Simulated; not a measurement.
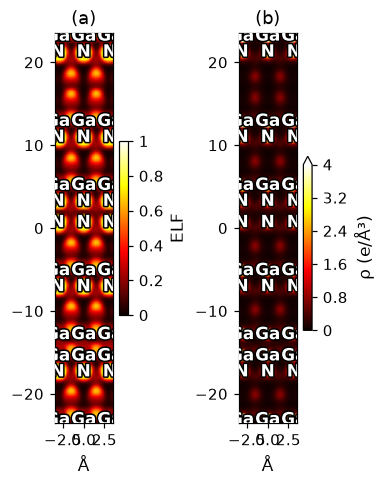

*GaN. (a) electron localisation function; (b) valence charge density (pseudo) on the (100) plane of the conventional cell.*

Space group R3m; a point of a scan over the structure, not its minimum; a cell that goes back to a database of computed crystals (as listed there, or changed since), not necessarily the ambient phase; not relaxed (largest force 0.9 eV/Å); PAW files of the earlier set (soft_1).

Theory: DFT LDA, scalar-relativistic, plane waves, PAW.

In a PAW calculation such maps are meaningful between the atoms, not at the nuclei.

Read the bonding off the picture.

Answer. The plane passes through Ga and N nuclei. Atoms just off the plane (Ga, 0.9 Å away and N, 0.9 Å away) can leave unmarked features too. Ga–N (1.93 Å): the density is about 0.8 e/Å³ at the midpoint; the ELF peaks at about 0.85 in the valence shell of N, 0.6 Å from its nucleus, and is about 0.50 at the midpoint. Ga–Ga (2.57 Å): ρ is about 0.24 e/Å³ halfway; the ELF is about 0.25 at the midpoint: no shared electron pair shows on this line. Between the atoms the lowest density in this plane is 0.04 e/Å³.

Does the calculation make it a metal, or give it a gap?

Answer. It is gapped, with a Kohn–Sham gap of 1.0 eV at the computed k-points, an upper bound to the gap of this method.

Time and hardware: the LDA single point behind this (12 atoms in its input) took 95 s of wall time on 2 threads of Arm Neoverse N1, with a peak memory of 0.74 GiB. Launch command: `dft run input.yaml --threads 2 --pin off --max-ram 4096MiB --backend cpu --events-out ev --progress --plain --runs-dir out`. The host was shared, and the program was a development build.
